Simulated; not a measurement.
System: Hf₂S, space group P6_3/mmc (No. 194).

Structure:
```xyz
6
Lattice="-3.3465 0.0000 0.0000 -1.6733 -2.8982 0.0000 0.0000 0.0000 11.6642" Properties=species:S:1:pos:R:3 pbc="T T T"
Hf   -3.3465   -1.9321    2.6002
Hf   -1.6733   -0.9661    8.4323
Hf   -3.3465   -1.9321   10.7974
Hf   -1.6733   -0.9661    4.9653
S    -1.6733   -2.8982    0.8667
S     0.0000    0.0000    6.6988
```

How it was computed, with an electronic-structure code: rigid slide of a crystal across a plane by tilting cell vector c, one fault a cell, unrelaxed, by plane-wave density functional theory with PAW datasets, free energies less that of the undisturbed cell; scalar-relativistic. Level: PBEsol, no spin polarisation.

wave cutoff 420 eV; k mesh 16×16×4; occupations Gaussian; smearing width 0.15 eV; k shift (0, 0, 0) (mesh steps); start relaxed; height of the cut 0 (fraction of cell vector c); slip vector (1, 0) (multiples of cell vectors a and b).

The points at slip 0.6 and 0.8 follow from computed ones by symmetry.

Predict the fault energy and shear traction against slip. The slip takes the values 0.0, 0.1, 0.2, 0.3, 0.4, 0.5, 0.6, 0.8.

The highest fault energy among the points, a lower bound to the barrier to rigid slip along this vector, is 4730 mJ/m² at slip 0.5; no local minimum, hence no metastable fault, shows among the points. The shear traction goes from 0.00 GPa at slip 0.0 to −40.94 GPa at 0.8, not monotonically, with a high of 43.75 GPa at 0.3.

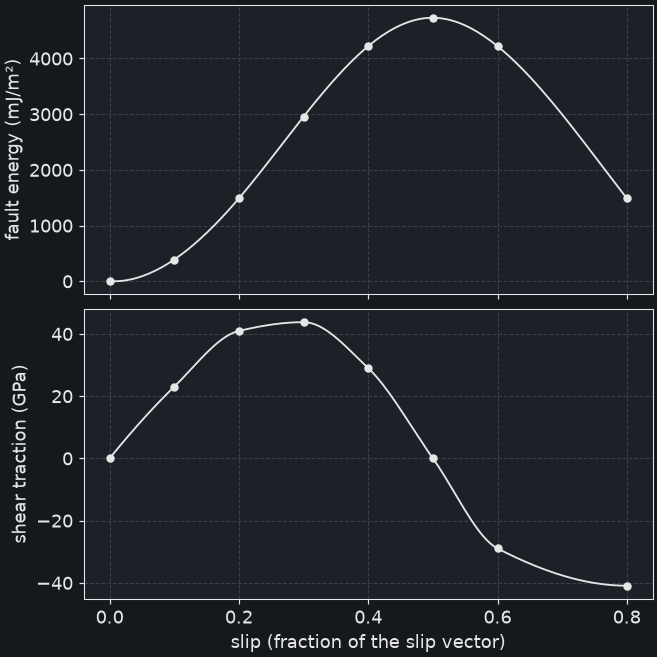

Cost: 6 of the runs behind this (PBEsol single point; inputs of 6 atoms) needed 10 s to 1.9 min of wall time each (median 96 s), on 2 threads of Intel Xeon 6975P-C (Granite Rapids). Launch command: `dft run input.yaml --threads 2 --pin off --max-ram 5120MiB --backend cpu --events-out ev --progress --plain --runs-dir out`. The hosts were shared, so the times are rough. The program was a development build.
